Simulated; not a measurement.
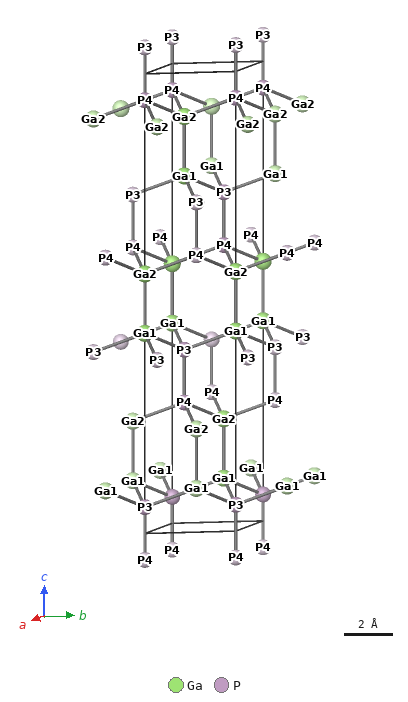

Fig. 1: The input geometry of run A (ball-and-stick view of the cell 3 times as large as that of the calculation, set on its symmetry axes, seen slightly off an axis; neighbours outside the cell are drawn fainter; atoms are numbered from 1 in the order of the input). Near neighbours in the crystal (not all of them lie inside the picture): Ga has 1 Ga at 2.49 Å and 3 P at 2.40 Å; P has 3 Ga at 2.40 Å and 1 P at 2.21 Å.

**Two runs on GaP**

System: GaP (R-3m, 4 atoms in the cell).
Method of run A: DFT PBE, scalar-relativistic, plane waves, PAW, no spin polarisation.

The structure derives from a Materials Project entry. Text and figures count atoms from 1; the logs count them from 0 in places.

The input, run A:
```yaml
crystal:
  lattice:
    - [1.9430151755, 1.1218003346, 6.4308101003]
    - [-1.9430151755, 1.1218003346, 6.4308101003]
    - [0.0, -2.2436006692, 6.4308101003]
  atoms:
    - { symbol: Ga, position: [0.435372, 0.435372, 0.435372] }
    - { symbol: Ga, position: [0.564628, 0.564628, 0.564628] }
    - { symbol: P, position: [0.057389, 0.057389, 0.057389] }
    - { symbol: P, position: [0.942611, 0.942611, 0.942611] }
basis:
  ecutwfc: 420
kpoints:
  mp_grid: { grid: [9, 9, 9] }
hamiltonian:
  xc: pbe
scf:
  occupations: { method: gaussian, width: 0.02 }
output:
  forces: true
  stress: true
  eigenvalues: true
relax:
  adjacent_minimum: "off"
  f_tol: 0.005
  max_steps: 80
  cell: { stress_tol: 0.05 }
```

Command:
```bash
dft run input.yaml --threads 2 --pin off --max-ram 5120MiB --backend cpu --events-out ev --progress --plain --runs-dir out
```

Hardware: 2 threads of Intel Xeon (Granite Rapids), 192 GiB of memory available, shared host.

Output, shortened to warnings, some set-up lines, iterations and results (run A):
```
Basis set: ecut = 420 eV, 1677 PW (Γ), FFT grids on a1−a3, a2−a3, a3, exchange–correlation on 54×54×96 points (8 copies of the dense FFT grid, shifted against one another)
Symmetry: 12 space group operations
k-points: 85 of 729
Initial density: superposition of atomic densities (neutral atoms: chi_scale 0, normalization atom), corrected by the library's trained network
[...]
SCF iter   1: F=—  HF=-9078.601968 eV  |F-HF|=—  |Δ(HF+E_count)|=         —  Δρ=2.72e-3  dr2=2.11e-2  ethr=1.77e-3  ⟨swp⟩=7.0  Hψ=9930  notcnv=0
SCF iter   2: F=—  HF=-9078.595320 eV  |F-HF|=—  |Δ(HF+E_count)|=   6.65e-3  Δρ=1.06e-3  dr2=1.29e-3  ethr=5.86e-5  ⟨swp⟩=4.0  Hψ=4923  notcnv=0
SCF iter   3: F=—  HF=-9078.595148 eV  |F-HF|=—  |Δ(HF+E_count)|=   1.72e-4  Δρ=4.93e-4  dr2=2.37e-4  ethr=3.59e-6  ⟨swp⟩=2.0  Hψ=3579  notcnv=0
SCF iter   4: F=—  HF=-9078.595152 eV  |F-HF|=—  |Δ(HF+E_count)|=   4.70e-6  Δρ=2.47e-4  dr2=5.79e-5  ethr=6.57e-7  ⟨swp⟩=2.0  Hψ=3400  notcnv=0
SCF iter   5: F=—  HF=-9078.595216 eV  |F-HF|=—  |Δ(HF+E_count)|=   6.33e-5  Δρ=6.36e-5  dr2=3.95e-6  ethr=1.61e-7  ⟨swp⟩=2.0  Hψ=2594  notcnv=0
[... 24 lines ...]
SCF iter   3: F=—  HF=-9078.595596 eV  |F-HF|=—  |Δ(HF+E_count)|=  1.55e-10  Δρ=8.55e-7  dr2=6.21e-10  ethr=3.60e-12  ⟨swp⟩=2.0  Hψ=3009  notcnv=0
SCF iter   4: F=—  HF=-9078.595596 eV  |F-HF|=—  |Δ(HF+E_count)|=  5.18e-10  Δρ=3.09e-7  dr2=8.31e-11  ethr=1.73e-12  ⟨swp⟩=2.0  Hψ=2524  notcnv=0
SCF iter   5: F=-9078.595596 eV  HF=-9078.595596 eV  |F-HF|=1.82e-12  |Δ(HF+E_count)|=  6.18e-11  Δρ=1.61e-7  dr2=1.61e-11  ethr=1.00e-12  ⟨swp⟩=6.1  Hψ=7718  notcnv=0
SCF 5 converged in 5 iterations: F = -9078.595596 eV  dr2 = 1.61e-11
relax step   5: F+E_penalty+E_count = -9078.59559586 eV  Δ(F+E_penalty+E_count) = +3.721e-6 eV  max|allowed force component| = 1.215e-3 eV/Å  Δτ_max = 0.0000 Å  P = -0.002 …
basis re-selected at this cell: Δ(F+E_penalty+E_count) = +3.721e-6 eV, ΔP = +0.000 GPa vs the last step (what re-selecting the basis moved, of the pressure what is left beyond the Pulay correction that the steps carried, after the strain that the cell walked since its last selection, with what the …
SCF converged after 5 iterations
Free energy (F): -9078.595596 eV
Harris-Foulkes:  -9078.595596 eV  (|F-HF|=1.82e-12)
Internal energy: -9078.595596 eV  (E = F + TS)
E sigma→0 (E₀):  -9078.595596 eV
Fermi energy:    7.425714 eV
--- Per-component energies (eV) ---
  E_band       = -126.594114
  E_kinetic    = 371.164302
  E_local      = -4520.632491  (includes V_loc(G=0)·N_el)
  E_nonlocal   = 915.356303
  E_hartree    = 2089.723337
  E_xc         = -261.008613
  E_vxc        = -237.230501  (∫ρ·V_xc dr)
  E_paw        = -5114.689941  (= ΣΔE_a)
  E_vpaw       = -834.698393  (= ΣTr[D̂ρ^β])
  E_aug_tail   = -0.000208  (compensation charges beyond the density's cutoff)
  E_ewald      = -2558.508285
  E_smearing   = -0.000000  (= −TS)
  E_closure    = 0.000000  (closes the sum)
  Σ components = -9078.595596   (vs F -9078.595596, Δ=0.00e0)
--- Forces (eV/Å), atoms counted from 1 ---
  atom   1  Ga     0.00000000     0.00000000    -0.00070068
  atom   2  Ga    -0.00000000    -0.00000000     0.00070068
  atom   3  P      0.00000000     0.00000000     0.00121499
  atom   4  P     -0.00000000    -0.00000000    -0.00121499
  max |Σ_I F_I| component: 9.40e-19 eV/Å
--- Stress (GPa, compression-positive) ---
       -0.005002       0.000000       0.000000
        0.000000      -0.005002       0.000000
        0.000000       0.000000       0.004957
  P = ⅓ Tr σ = -0.0017 GPa (-0.017 kbar)
--- Relaxed structure (4 steps of the walk, 4 accepted, 1 SCFs on fresh bases) ---
  F+E_penalty+E_count = -9078.59559586 eV   max|allowed force component| = 1.215e-3 eV/Å   (the final SCF, on the basis selected at the relaxed cell)
  cell:  # Å, volume = 84.0917 Å³
    - [1.9423064137070425, 1.1213911308024977, 6.434684271938112]
    - [-1.9423064137070425, 1.1213911308024977, 6.434684271938112]
    - [-1.0428277643222344e-33, -2.2427822616049946, 6.434684271938112]
  atoms:
    - { symbol: Ga, position: [0.43558191935734786, 0.43558191935734786, 0.43558191935734786] }
[...]
```

The input of run B differs as follows (lines with − go, lines with + come):
```diff
+  ecutrho_ratio: 9
+  dispersion: d3bj
```

How does run B compare with run A?

The total energies belong to different models, so their difference says nothing on which is more stable or more accurate. The gap on the mesh goes from 0.93 to 0.88 eV. The volume per atom goes from 21.02 to 20.29 Å³. The SCF takes 27 iterations over all geometry steps against 24.

Output, shortened to warnings, some set-up lines, iterations and results (run B):
```
Basis set: ecut = 420 eV, 1677 PW (Γ), FFT grids on a1−a3, a2−a3, a3, exchange–correlation on 80×80×144 points (8 copies of the dense FFT grid, shifted against one another)
Symmetry: 12 space group operations
k-points: 85 of 729
Initial density: superposition of atomic densities (neutral atoms: chi_scale 0, normalization atom), corrected by the library's trained network
[...]
SCF iter   1: F=—  HF=-9079.819616 eV  |F-HF|=—  |Δ(HF+E_count)|=         —  Δρ=2.72e-3  dr2=2.11e-2  ethr=1.77e-3  ⟨swp⟩=7.0  Hψ=9934  notcnv=0
SCF iter   2: F=—  HF=-9079.812951 eV  |F-HF|=—  |Δ(HF+E_count)|=   6.66e-3  Δρ=1.07e-3  dr2=1.29e-3  ethr=5.86e-5  ⟨swp⟩=4.0  Hψ=4935  notcnv=0
SCF iter   3: F=—  HF=-9079.812775 eV  |F-HF|=—  |Δ(HF+E_count)|=   1.76e-4  Δρ=4.93e-4  dr2=2.36e-4  ethr=3.59e-6  ⟨swp⟩=2.0  Hψ=3578  notcnv=0
SCF iter   4: F=—  HF=-9079.812780 eV  |F-HF|=—  |Δ(HF+E_count)|=   4.35e-6  Δρ=2.47e-4  dr2=5.79e-5  ethr=6.57e-7  ⟨swp⟩=2.0  Hψ=3400  notcnv=0
SCF iter   5: F=—  HF=-9079.812848 eV  |F-HF|=—  |Δ(HF+E_count)|=   6.84e-5  Δρ=6.36e-5  dr2=3.95e-6  ethr=1.61e-7  ⟨swp⟩=2.0  Hψ=2594  notcnv=0
[... 27 lines ...]
SCF iter   4: F=—  HF=-9079.836945 eV  |F-HF|=—  |Δ(HF+E_count)|=   4.64e-8  Δρ=1.60e-6  dr2=2.76e-9  ethr=4.77e-11  ⟨swp⟩=2.1  Hψ=3428  notcnv=0
SCF iter   5: F=—  HF=-9079.836945 eV  |F-HF|=—  |Δ(HF+E_count)|=   4.00e-9  Δρ=7.30e-7  dr2=6.25e-10  ethr=7.68e-12  ⟨swp⟩=2.0  Hψ=3421  notcnv=0
SCF iter   6: F=-9079.836945 eV  HF=-9079.836945 eV  |F-HF|=4.00e-11  |Δ(HF+E_count)|=  5.89e-10  Δρ=1.82e-7  dr2=3.42e-11  ethr=1.00e-12  ⟨swp⟩=4.7  Hψ=9938  notcnv=0
SCF 5 converged in 6 iterations: F = -9079.836945 eV  dr2 = 3.42e-11
relax step   5: F+E_penalty+E_count = -9079.83694530 eV  Δ(F+E_penalty+E_count) = +6.328e-4 eV  max|allowed force component| = 3.387e-4 eV/Å  Δτ_max = 0.0000 Å  P = +0.002 …
basis re-selected at this cell: Δ(F+E_penalty+E_count) = +6.328e-4 eV, ΔP = -0.002 GPa vs the last step (what re-selecting the basis moved, of the pressure what is left beyond the Pulay correction that the steps carried, after the strain that the cell walked since its last selection, with what the …
SCF converged after 6 iterations
Free energy (F): -9079.836945 eV
Harris-Foulkes:  -9079.836945 eV  (|F-HF|=4.00e-11)
Internal energy: -9079.836945 eV  (E = F + TS)
E sigma→0 (E₀):  -9079.836945 eV
Fermi energy:    7.842139 eV
--- Per-component energies (eV) ---
  E_band       = -113.766470
  E_kinetic    = 373.279834
  E_local      = -4476.883422  (includes V_loc(G=0)·N_el)
  E_nonlocal   = 915.304480
  E_hartree    = 2073.501588
  E_xc         = -262.084800
  E_vxc        = -238.660022  (∫ρ·V_xc dr)
  E_paw        = -5114.240886  (= ΣΔE_a)
  E_vpaw       = -833.810699  (= ΣTr[D̂ρ^β])
  E_aug_tail   = -0.000001  (compensation charges beyond the density's cutoff)
  E_ewald      = -2587.448848
  E_disp       = -1.264890  (pairwise vdW)
  E_smearing   = -0.000000  (= −TS)
  E_closure    = 0.000000  (closes the sum)
  Σ components = -9079.836945   (vs F -9079.836945, Δ=0.00e0)
--- Forces (eV/Å), atoms counted from 1 ---
  atom   1  Ga    -0.00000000     0.00000000    -0.00033866
  atom   2  Ga     0.00000000    -0.00000000     0.00033866
  atom   3  P     -0.00000000     0.00000000     0.00024937
  atom   4  P      0.00000000    -0.00000000    -0.00024937
  max |Σ_I F_I| component: 1.06e-18 eV/Å
--- Stress (GPa, compression-positive) ---
        0.009732       0.000000       0.000000
        0.000000       0.009732      -0.000000
        0.000000      -0.000000      -0.014873
  P = ⅓ Tr σ = 0.0015 GPa (0.015 kbar)
--- Relaxed structure (4 steps of the walk, 4 accepted, 1 SCFs on fresh bases) ---
  F+E_penalty+E_count = -9079.83694530 eV   max|allowed force component| = 3.387e-4 eV/Å   (the final SCF, on the basis selected at the relaxed cell)
  cell:  # Å, volume = 81.1674 Å³
    - [1.9178467560069137, 1.1072693408450422, 6.370346640030861]
    - [-1.9178467560069137, 1.1072693408450422, 6.370346640030861]
    - [-6.937739410672917e-33, -2.2145386816900836, 6.370346640030861]
  atoms:
    - { symbol: Ga, position: [0.4357732277452074, 0.4357732277452074, 0.4357732277452074] }
[...]
```

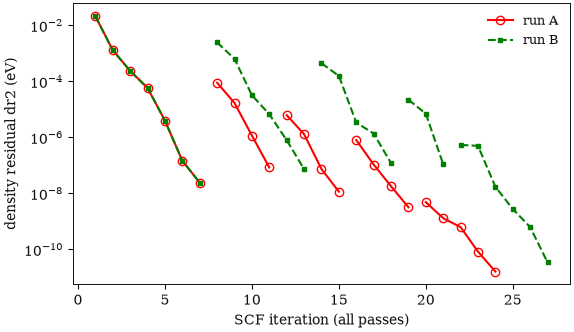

Fig. 2: Convergence of the two runs: density residual dr2 against the SCF iteration. A break in a curve parts two SCF passes. Run A takes 24 iterations in all, and run B takes 27.

The two runs side by side:

| quantity | run A | run B |
| --- | --- | --- |
| outcome | converged | converged |
| free energy per atom (eV) | −2269.6489 | −2269.9592 |
| gap on the mesh (eV) | 0.93 | 0.88 |
| pressure (GPa) | 0.00 | 0.00 |
| volume per atom (Å³) | 21.02 | 20.29 |
| largest force (eV/Å) | 0.001 | 0.000 |
| SCF iterations | 24 | 27 |
| irreducible k-points | 85 | 85 |
| wall time (shared host) | 11 s | 13 s |
